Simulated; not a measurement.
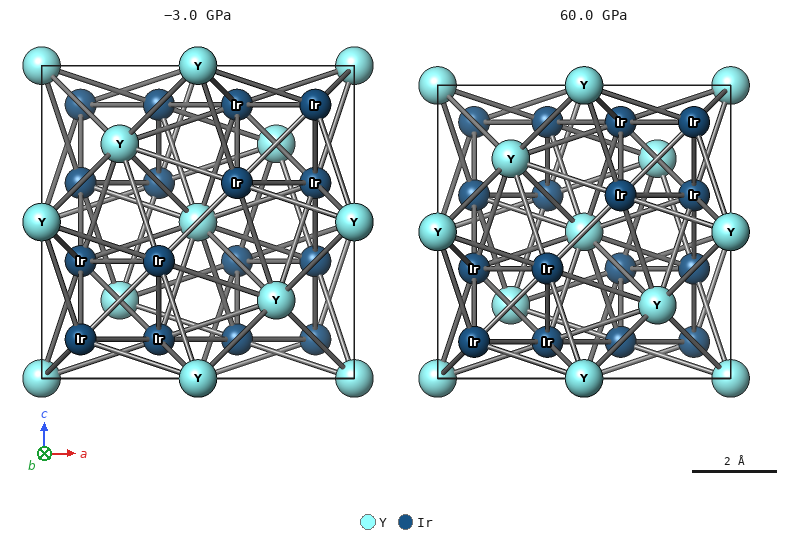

A crystal of YIr₂ (set up in Fd-3m), relaxed (cell and atoms) at several target pressures. The picture shows the first and the last member. Style: ball-and-stick. Shown: the conventional cell (4 times the calculation's cell), along the b axis. Lengths and directions refer to the drawn axes.

Computed with an electronic-structure code: DFT PBEsol, scalar-relativistic, plane waves, PAW. (plane-wave cutoff 420 eV; k-point mesh 8 × 8 × 8 at −3.0 to 30.0, 10 × 10 × 10 at 60.0 GPa; occupations gaussian; smearing width 0.1 eV; no spin polarisation; cell and atoms relaxed; force threshold 0.008 eV/Å)

```
pressure (GPa)  volume (Å³/atom)  a (Å)
          −3.0            17.782  7.529
           0.0            17.530  7.493
           3.0            17.299  7.460
           8.0            16.945  7.409
          15.0            16.509  7.345
          30.0                 ?      ?
          60.0            14.613  7.052
```

Q: Fill in the missing row.

A: Murnaghan's form V = V₀(1 + B′P/B₀)^(−1/B′), with V₀ = 17.530 Å³ from the row at zero pressure, fits the other rows with B₀ = 219 GPa and B′ = 4.21 (largest miss 0.003 Å³). At 30.0 GPa it gives 17.530 × (1 + 4.21 × 30.0/219)^(−1/4.21) = 15.733 Å³ per atom. The calculation gives 15.740 Å³/atom (a = 7.229 Å). The estimate is 0.007 Å³/atom too low. From the first member to the last: Y–Y 3.260 → 3.054 Å, Ir–Y 3.121 → 2.924 Å, Ir–Ir 2.662 → 2.493 Å.

The whole series:

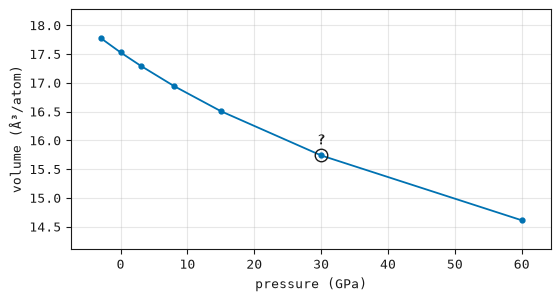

Each member starts from this one structure; whether another phase lies lower wasn't checked.

Time and hardware: 7 of the runs behind this (inputs of 6 atoms) needed 34 to 52 s of wall time each (median 45 s), on one thread of Arm Neoverse V1. Of these: PBEsol cell relaxation, 49 s. Launch command: `dft run input.yaml --threads 1 --pin off --max-ram 2560MiB --backend cpu --events-out ev --progress --plain --runs-dir out`. The hosts were shared, so the times are rough. The program was a development build.
